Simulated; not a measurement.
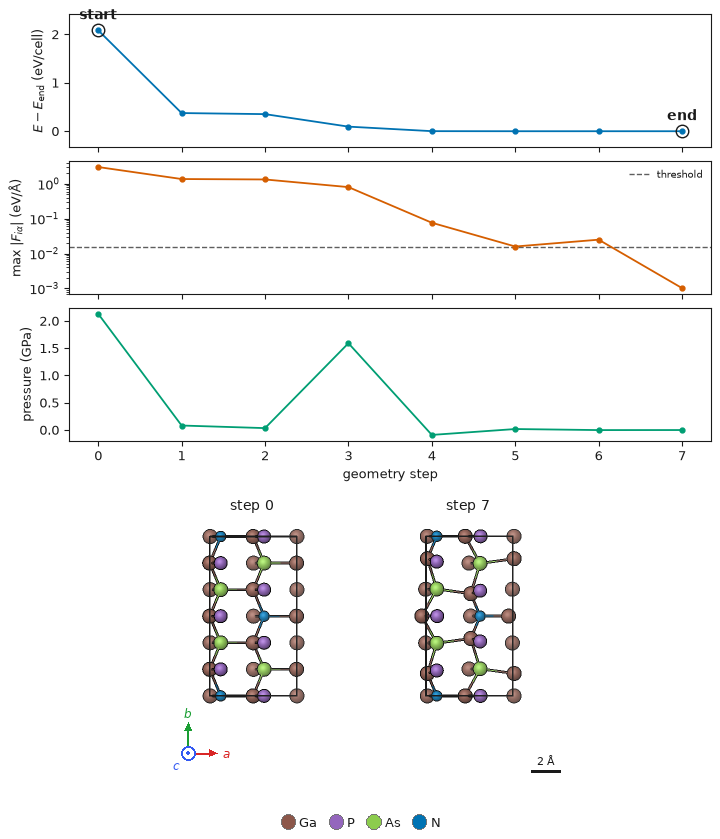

First and last geometry of a relaxation of a crystal of Ga₆As₂P₃N (set up in Cm), with the history of the run. Style: ball-and-stick. Shown: the conventional cell (2 times the calculation's cell), along the c axis. Lengths and directions refer to the drawn axes.

Case: 1 of 3 As sites taken by N, cell and atoms relaxed.

Level of theory: DFT PBEsol, scalar-relativistic, plane waves, PAW. (plane-wave cutoff 420 eV; k-point mesh 8 × 8 × 6; occupations gaussian; smearing width 0.1 eV; no spin polarisation; cell and atoms relaxed; force threshold 0.015 eV/Å; at most 60 steps)

Question: What do the curves and the structures tell?

Answer: The run was cut off at its time limit before it had confirmed the relaxation, so the last structure need not be the relaxed one. The largest moves relative to the cell, 0.32 Å, are those of Ga atoms. Largest moves by element: Ga 0.32 Å, P 0.09 Å, As 0.04 Å, N 0.02 Å. The drawn cell changes as follows: a 6.555 → 6.538 Å (−0.3 %), b 11.354 → 11.372 Å (+0.2 %), c 6.588 → 6.518 Å (−1.1 %), β 109.4° → 109.1°; the volume changes by −1.0 %. Among the contacts that change: Ga–N 2.309 → 1.996 Å, Ga–N 2.309 → 2.025 Å, Ga–N 2.276 → 2.035 Å, As–Ga 2.309 → 2.467 Å. Bond angles that change, for instance: Ga–P–Ga 110.9° → 124.3°, As–Ga–As 110.1° → 99.1°, P–Ga–N 108.9° → 117.7°. The space group stays Cm (No. 8). After 7 geometry steps the energy has fallen by 2.084 eV per cell of the calculation. Largest force component: 3 eV/Å at the start, 0.001 eV/Å at the end. The pressure goes from 2.13 to 0.00 GPa. Cost: 20 min on 2 threads of Arm Neoverse V1, with other jobs on the host, peak memory 1.5 GiB.

```
step  E − E(0), meV/atom  largest force component, eV/Å  pressure, GPa  volume, Å³/atom
   0                0.00                         3.0420           2.13           19.275
   1             -142.37                         1.3769           0.08           19.191
   2             -144.21                         1.3380           0.03           19.194
   3             -165.73                         0.8079           1.59           18.790
   4             -173.51                         0.0766          -0.09           19.107
   5             -173.63                         0.0159           0.02           19.083
   6             -173.63                         0.0250           0.00           19.086
   7             -173.63                         0.0010           0.00           19.087
```
